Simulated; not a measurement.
# Si2Mo (P6_222): further runs, part 2 of 2

Earlier steps stand in the parts before.

## Step 3: Band structure, revPBE

File input.yaml:

```yaml
crystal:
  lattice:
    - [4.5854715599, 0.0, 0.0]
    - [-2.29273578, 3.9711348592, 0.0]
    - [0.0, 0.0, 6.5797601]
  atoms:
    - { symbol: Mo, position: [0.5, 0.5, 0.8333333333] }
    - { symbol: Mo, position: [0.0, 0.5, 0.1666666667] }
    - { symbol: Mo, position: [0.5, 0.0, 0.5] }
    - { symbol: Si, position: [0.16387298, 0.32774596, 0.5] }
    - { symbol: Si, position: [0.67225404, 0.83612702, 0.1666666667] }
    - { symbol: Si, position: [0.83612702, 0.16387298, 0.8333333333] }
    - { symbol: Si, position: [0.83612702, 0.67225404, 0.5] }
    - { symbol: Si, position: [0.32774596, 0.16387298, 0.1666666667] }
    - { symbol: Si, position: [0.16387298, 0.83612702, 0.8333333333] }
hamiltonian:
  xc: revpbe
  pseudopotentials: { kind: paw }
kpoints:
  mp_grid: { grid: [7, 7, 4] }
  band_path:
    path:
      - [[0.0, 0.0, 0.0], [0.5, 0.0, 0.0], [0.3333333333, 0.3333333333, 0.0], [0.0, 0.0, 0.0], [0.0, 0.0, 0.5], [0.5, 0.0, 0.5], [0.3333333333, 0.3333333333, 0.5], [0.0, 0.0, 0.5]]
      - [[0.5, 0.0, 0.5], [0.5, 0.0, 0.0]]
      - [[0.3333333333, 0.3333333333, 0.0], [0.3333333333, 0.3333333333, 0.5]]
    npoints: 10
scf:
  occupations: { method: fermi_dirac, width: 0.05 }
  n_extra_bands: 22
output:
  forces: true
  stress: true
  eigenvalues: true
  fatbands: false
  write_density: true
  write_potential: true
  elf: true
  volumetric_format: npy
```

Potentials or basis: built-in PAW.

On the command line:

```bash
> dft run input.yaml --threads 4 --pin off --max-ram 11264MiB --backend cpu --events-out ev --progress --plain --runs-dir out
```

What it wrote:

```text
Warning: RAYON_NUM_THREADS=4 ignored (pool sized by the plan → 4); use --threads N
scf.n_extra_bands = 22 over 33 filled bands (N_el = 66.0): the run solves 55 bands
Engine: dft, aarch64-unknown-linux-gnu
Pseudopotentials: kind: paw
Pseudopotential: Mo, paw, valence charge 14, recommended cutoff 420 eV (normal), Mo.paw
Pseudopotential: Si, paw, valence charge 4, recommended cutoff 420 eV (normal), Si.paw
Functional definition: revPBE
  parameter kappa = 1.245
  parameter beta = 0.06672455060314922
  exchange = pbe_x(kappa = kappa, mu = beta*pi^2/3)
  correlation = pbe_c(beta = beta)
Crystal: 9 atoms, lattice volume = 119.814 Å³
Basis set: ecut = 420 eV, 2331 PW (Γ), exchange–correlation on 64×64×90 points (8 copies of the dense FFT grid, shifted against one another)
Bands: 55, of which v1, the nominal top of the filled ones, is band 33 counted from 1 (32 counted from 0)
Symmetry: 12 space group operations
Space group: P6222 (ITA 180), of the structure as read, at distance tolerance 4.9e-5 Å
k-points: 24 of 196 (time reversal used)
Non-local potential: Mo, projectors of the file, l = 0: 3, l = 1: 2, l = 2: 2, l = 3: 1
Non-local potential: Si, projectors of the file, l = 0: 2, l = 1: 2, l = 2: 2
PAW form: soft (Blöchl's): semilocal exchange-correlation on the pseudo side does not see the compensation charge
PAW frozen core: Mo, regenerated for the run's functional, and the local potential with it (the file was generated under x = pbe(κ = 0.804, μ = 0.2195149727645171), c = pbe(β = 0.06672455060314922))
PAW frozen core: Si, regenerated for the run's functional, and the local potential with it (the file was generated under x = pbe(κ = 0.804, μ = 0.2195149727645171), c = pbe(β = 0.06672455060314922))
PAW one-centre angular grid: Mo, 590 points (default); XC on 64 Gauss nodes
[... 25 lines left out ...]
  E_nonlocal   = 574.190171
  E_hartree    = 1278.392654
  E_xc         = -896.775186
  E_vxc        = -986.962255  (∫ρ·V_xc dr)
  E_paw        = -12707.926748  (= ΣΔE_a)
  E_vpaw       = -444.350142  (= ΣTr[D̂ρ^β])
  E_aug_tail   = 0.000134  (compensation charges beyond the density's cutoff)
  E_ewald      = -5139.594408
  E_core_change = -0.310556  (= ΣΔE_core)
  E_smearing   = -0.001618  (= −TS)
  E_closure    = 0.000000  (closes the sum)
  Σ components = -18715.177442   (vs F -18715.177442, Δ=0.00e0)
--- Forces (eV/Å), atoms counted from 1 ---
  atom   1  Mo     0.00000000    -0.00000000     0.00000000
  atom   2  Mo    -0.00000000    -0.00000000    -0.00000000
  atom   3  Mo    -0.00000000    -0.00000000     0.00000000
  atom   4  Si    -0.00000000     0.00394102    -0.00000000
  atom   5  Si    -0.00341303    -0.00197051     0.00000000
  atom   6  Si    -0.00341303     0.00197051    -0.00000000
  atom   7  Si     0.00000000    -0.00394102    -0.00000000
  atom   8  Si     0.00341303     0.00197051     0.00000000
  atom   9  Si     0.00341303    -0.00197051    -0.00000000
  max |Σ_I F_I| component: 1.09e-16 eV/Å
--- Stress (GPa, compression-positive) ---
        5.536537       0.000000      -0.000000
        0.000000       5.536537       0.000000
        0.000000      -0.000000       5.488976
  P = ⅓ Tr σ = 5.5207 GPa (55.207 kbar)
--- Band table (eV; the first three rows and the last of 24) ---
  k-point 0: bands = ["-44.4211", "-44.3908", "-44.3908", "-18.6639", "-18.6615", "-18.6615", "-18.6518", "-18.6518", "-18.5648", "-18.5065", "-18.5065", "-18.4895", "2.6534", "5.7402", "5.7402", "9.3985", "10.1185", "10.1185", "10.6494", "10.6494", "11.4867", "11.7711", "11.7711", "12.1021", "13.0343", "13.0343", "13.4890", "13.4890", "13.6932", "13.6932", "13.9693", "14.6183", "15.8982", "18.7224", "19.0803", "19.0803", "19.2198", "19.2258", "19.4830", "19.4830", "19.7106", "19.7106", "20.1859", "20.1859", "20.3792", "20.5045", "20.8347", "20.8347", "21.2441", "21.2441", "22.2561", "24.1024", "24.1918", "24.1918", "25.7002"]
  k-point 1: bands = ["-44.4184", "-44.4008", "-44.3835", "-18.6996", "-18.6625", "-18.6558", "-18.6401", "-18.6072", "-18.5669", "-18.5423", "-18.5060", "-18.4777", "2.8827", "4.5454", "6.9279", "9.5803", "10.0035", "10.1936", "10.2757", "10.9999", "11.1425", "11.3807", "11.5112", "11.6216", "13.1851", "13.2696", "13.3602", "13.6072", "13.9148", "14.2993", "14.3234", "14.6650", "16.2838", "18.7614", "18.8410", "18.9921", "19.1585", "19.2412", "19.2530", "19.2882", "19.5610", "19.5839", "19.9324", "19.9776", "20.1346", "20.3487", "20.6991", "21.0434", "21.1402", "22.8787", "23.1954", "23.3063", "23.4491", "23.6963", "25.3958"]
  k-point 2: bands = ["-44.4110", "-44.4110", "-44.3808", "-18.7131", "-18.6667", "-18.6407", "-18.6407", "-18.5652", "-18.5652", "-18.5499", "-18.5499", "-18.4670", "3.5425", "3.5425", "7.6583", "9.3862", "9.9968", "9.9968", "10.1409", "10.9826", "10.9826", "11.4777", "11.4777", "11.5961", "13.1064", "13.1507", "13.1507", "13.1995", "14.3992", "14.3992", "14.6165", "15.9884", "15.9884", "18.5755", "19.0192", "19.0255", "19.0255", "19.2864", "19.3324", "19.3324", "19.4401", "19.4401", "19.8602", "19.8656", "19.8894", "19.8894", "20.9819", "20.9819", "20.9948", "21.7972", "23.5464", "23.5464", "23.6409", "23.6409", "26.1301"]
  k-point 23: bands = ["-44.4105", "-44.3985", "-44.3930", "-18.7102", "-18.6983", "-18.6926", "-18.6217", "-18.6049", "-18.5905", "-18.5071", "-18.5035", "-18.4661", "5.3844", "5.4859", "6.1247", "7.0370", "7.3267", "8.5611", "10.4905", "10.6512", "11.2407", "11.9052", "12.8478", "12.8885", "13.2771", "13.2916", "13.4697", "13.5973", "14.5044", "14.8832", "15.0967", "15.4237", "16.1904", "17.3258", "17.7490", "17.9347", "18.4522", "18.5758", "18.7327", "18.8770", "19.3094", "19.9798", "20.0318", "20.3686", "21.3931", "21.4656", "21.7672", "22.3842", "22.5851", "22.8151", "23.1171", "23.4827", "24.1275", "24.1966", "26.0616"]
```

bands.tsv:

```text
[... 115 lines left out ...]
```

rho_z.tsv:

```text
# z_ang	rho[e/angstrom^3]
# format = dft-planar-average/11
# lattice	4.585471560	0.000000000	0.000000000
# lattice	-2.292735780	3.971134859	0.000000000
# lattice	0.000000000	0.000000000	6.579760100
# sites	9
# site	42	1.146367890	1.985567430	5.483133417
# site	42	-1.146367890	1.985567430	1.096626683
# site	42	2.292735780	0.000000000	3.289880050
# site	14	-0.000000000	1.301523407	3.289880050
# site	14	1.165583446	3.320373156	1.096626683
# site	14	3.458319226	0.650761703	5.483133417
# site	14	2.292735780	2.669611452	3.289880050
# site	14	1.127152334	0.650761703	1.096626683
# site	14	-1.165583446	3.320373156	5.483133417
0.000000	3.033779e-1
0.146217	3.163948e-1
0.292434	3.611690e-1
0.438651	4.452592e-1
0.584868	5.616001e-1
0.731084	6.842104e-1
[... 37 lines left out ...]
6.287326	3.611690e-1
6.433543	3.163948e-1
```

Wall time 13 s (4 threads of Arm Neoverse V2, shared host); peak memory 0.55 GiB.

What came out:

| Item | Value |
| --- | --- |
| Free energy | -18715.1774 eV |
| Pressure | 5.5 GPa |
| Largest force | 0.004 eV/Å |
| Band gap on the k mesh | 0.28 eV, indirect (least direct gap 0.64 eV) |
| Band gap along the path | 0.06 eV, indirect (least direct gap 0.55 eV) |

Forces in eV/Å, atoms in the order of the input:
```
Mo   0.000  0.000  0.000
Mo   0.000  0.000  0.000
Mo   0.000  0.000  0.000
Si   0.000  0.004  0.000
Si  -0.003 -0.002  0.000
Si  -0.003  0.002  0.000
Si   0.000 -0.004  0.000
Si   0.003  0.002  0.000
Si   0.003 -0.002  0.000
```

Levels at the corners of the path, in eV from the valence-band top:
```
point  band 31  band 32  band 33  band 34  band 35  band 36
    Γ    -2.75    -2.10    -0.82     2.00     2.36     2.36
    M    -1.58    -1.06    -0.65     0.06     0.71     0.86
    K    -1.08    -1.08    -0.88     0.64     1.00     1.00
    Γ    -2.75    -2.10    -0.82     2.00     2.36     2.36
    A    -2.11    -0.73    -0.73     1.85     2.30     2.30
    L    -1.97    -1.25     0.00     0.55     1.10     1.35
    H    -1.51    -1.51    -0.61     0.62     1.19     1.19
    A    -2.11    -0.73    -0.73     1.85     2.30     2.30
    L    -1.97    -1.25     0.00     0.55     1.10     1.35
    M    -1.58    -1.06    -0.65     0.06     0.71     0.86
    K    -1.08    -1.08    -0.88     0.64     1.00     1.00
    H    -1.51    -1.51    -0.61     0.62     1.19     1.19
```

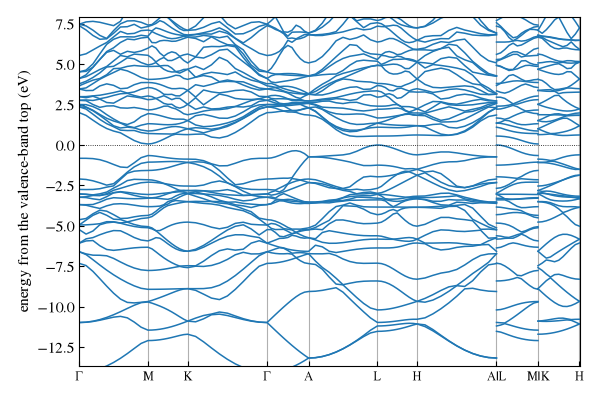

Bands along the path. Deeper bands lie below the picture.

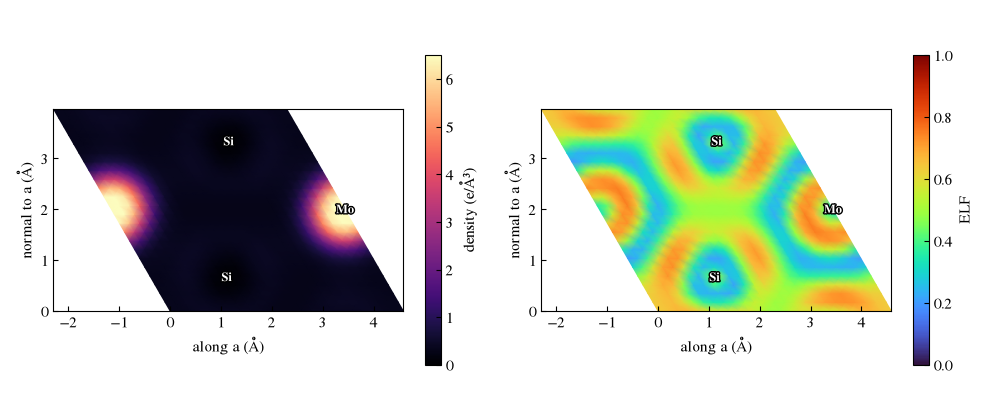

Density (left) and ELF (right) in the ab plane at z = 0.167 (fractional), which holds Mo and Si. Only atoms in the plane are labelled. Both are smooth PAW fields of the valence electrons: close to the nuclei they are not physical.

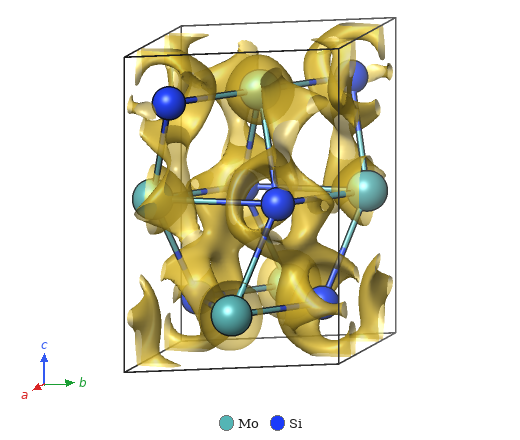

Surface of ELF = 0.66, just under the lower of the main maxima, in one cell; it is cut at the cell's faces.

The highest ELF values outside the cores: 0.75 on the Si–Mo line, 0.9 Å from Si; 0.72 beside Si, off the lines to its neighbours, 0.9 Å from Si.

Caveat: the k mesh misses the band edges, so the gap on the mesh is wider than the one along the path; the PAW data sets come from PBE, with cores solved anew for the run's functional, which leaves a small shift of forces and pressure.
